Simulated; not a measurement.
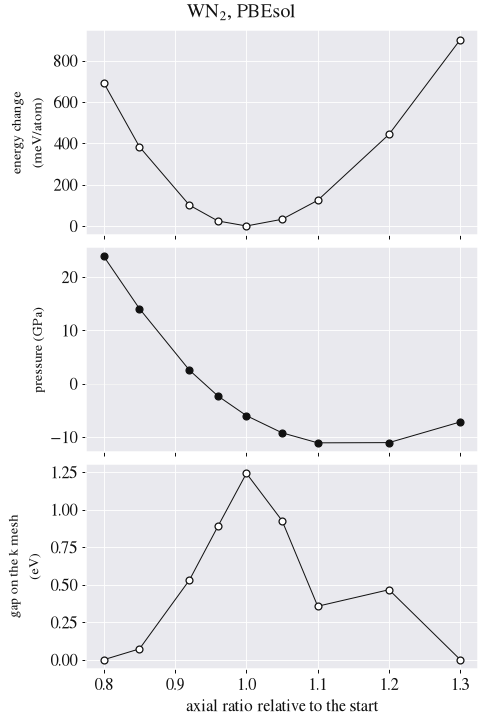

The picture above shows the energy change, pressure and gap on the k mesh against relative axial ratio for WN₂, space group P-6m2 (No. 187).

The given structure:
```
CELL_PARAMETERS angstrom
2.91641 0.00000 0.00000
-1.45821 2.52569 0.00000
0.00000 0.00000 3.90111
ATOMIC_POSITIONS crystal
W 0.66667 0.33333 0.50000
N 0.00000 0.00000 0.81825
N 0.00000 0.00000 0.18175
```

Method: deformation of a crystal at fixed volume, lengths along the axis scaled against those across it, fractional coordinates fixed, by plane-wave density functional theory with PAW datasets, free energies less that of the undisturbed cell, pressure positive in compression; scalar-relativistic. Level: PBEsol, no spin polarisation.

- wave cutoff: 420 eV
- k mesh: 6×6×4
- occupations: Gaussian
- smearing width: 0.05 eV
- k shift: (0, 0, 0) (mesh steps)
- start: as given
- path: axial
- axis direction: (0, 0, 1) (Cartesian unit vector)

Q: Where does the curve of the energy change have its lowest point?

A: The lowest computed point is at relative axial ratio 1.00 (0 meV/atom).

Q: How does the pressure vary with relative axial ratio?

A: It goes from 23.8 GPa at relative axial ratio 0.80 to −7.2 GPa at 1.30, not monotonically, with a low of −11.1 GPa at 1.10, and changes sign near 0.94.

Q: How does the gap on the k mesh respond?

A: It is zero at relative axial ratio 0.80 and 1.30 and open elsewhere, at most 1.241 eV at 1.00.

Caveats: coarse k mesh; gap closes along the scan on a mesh chosen for the insulator; reference crystal is not relaxed; the atomic fractions, and in a volume scan the shape, are frozen while scaling, which makes layered, chain and framework solids too stiff.

Time and hardware: 9 of the runs behind this (PBEsol single point; inputs of 3 atoms) needed 1.3 to 2.2 s of wall time each (median 1.8 s), on one thread of Intel Xeon at 2.7 GHz. Launch command: `dft run input.yaml --threads 1 --pin off --max-ram 2560MiB --backend cpu --events-out ev --progress --plain --runs-dir out`. The hosts were shared with other jobs. The program was a development build.
